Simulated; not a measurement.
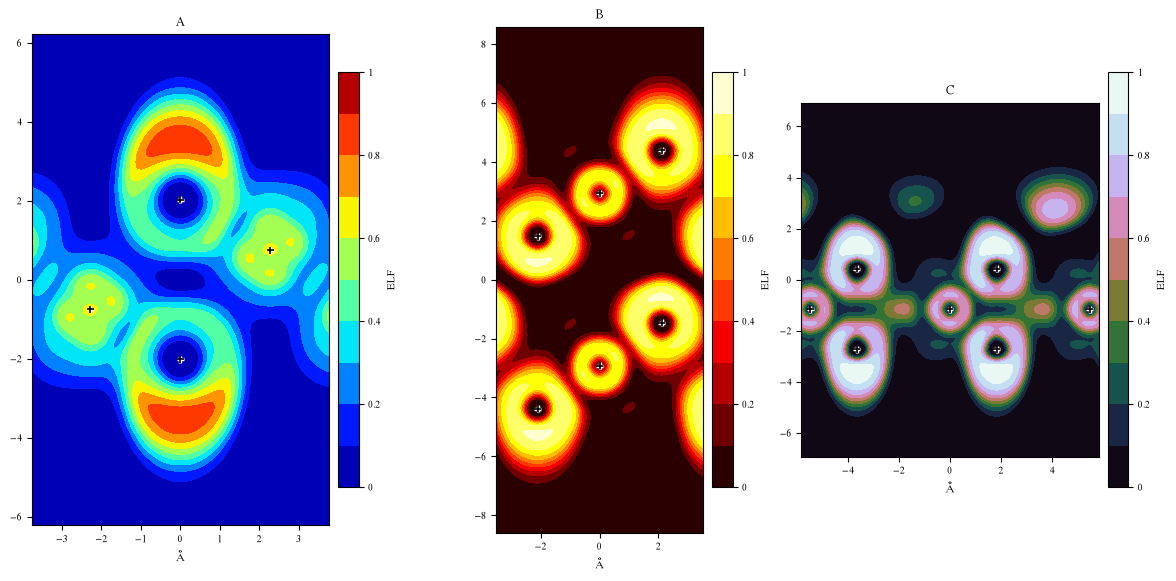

The electron localisation function of 3 systems, each on a plane through atoms (crosses mark nuclei in the plane).

The calculation used DFT PBE+D3(BJ), scalar-relativistic, plane waves, PAW.

System 1: ZrS$_{2}$ (slab), the (110) plane of the calculation cell, a cut from vacuum to vacuum. A point of a scan over the structure, not its minimum; PAW files of the earlier set (soft_1).

System 2: TePt (slab), the (110) plane of the calculation cell, a cut from vacuum to vacuum. PAW files of the earlier set (soft_1).

```cif
data_structure
_symmetry_space_group_name_H-M 'P 1'
_symmetry_Int_Tables_number 1
_cell_length_a 3.9426
_cell_length_b 3.9426
_cell_length_c 25.5723
_cell_angle_alpha 90.000
_cell_angle_beta 90.000
_cell_angle_gamma 120.000
_cell_volume 344.24
loop_
_atom_site_label
_atom_site_type_symbol
_atom_site_fract_x
_atom_site_fract_y
_atom_site_fract_z
_atom_site_occupancy
Te1 Te 0.00000 0.00000 0.17597 1
Pt1 Pt 0.66667 0.33333 0.22559 1
Pt2 Pt 0.33333 0.66667 0.28418 1
Te2 Te 0.00000 0.00000 0.33380 1
```

System 3: W$_{4}$S$_{8}$Cl (slab), the (110) plane of the calculation cell, a cut from vacuum to vacuum. A point of a scan over the structure, not its minimum; not relaxed (largest force 0.6 eV/Å); PAW files of the earlier set (soft_1); spin-polarised.

Question: Which map belongs to which system?

Answer: Panel A is system 2, TePt: the plane holds Te and Pt. Te–Pt (2.61 Å): the ELF is about 0.50 at the midpoint. Panel B is system 1, ZrS$_{2}$: the plane holds Zr and S. Zr–S (2.56 Å): the ELF peaks at about 0.85 in the valence shell of S, 0.8 Å from its nucleus, and is about 0.40 at the midpoint. Panel C is system 3, W$_{4}$S$_{8}$Cl: the plane holds W and S. W–S (2.41 Å): the ELF peaks at about 0.85 in the valence shell of S, 0.8 Å from its nucleus, and is about 0.50 at the midpoint.

Wall time of the runs: PBE+D3(BJ) single point (2 runs, 4 to 6 atoms), 3.9 to 6.2 s each on 1 to 4 threads; PBE+D3(BJ) relaxation (13 atoms), 91 s on 4 threads. They ran on AMD EPYC 9R45 (Zen 5) or Arm Neoverse V1. Launch command of the longest: `dft run input.yaml --threads 4 --pin off --max-ram 12288MiB --backend cpu --events-out ev --progress --plain --runs-dir out`. Each time covers all that its run computed. The hosts were shared with other jobs. The program was a development build.
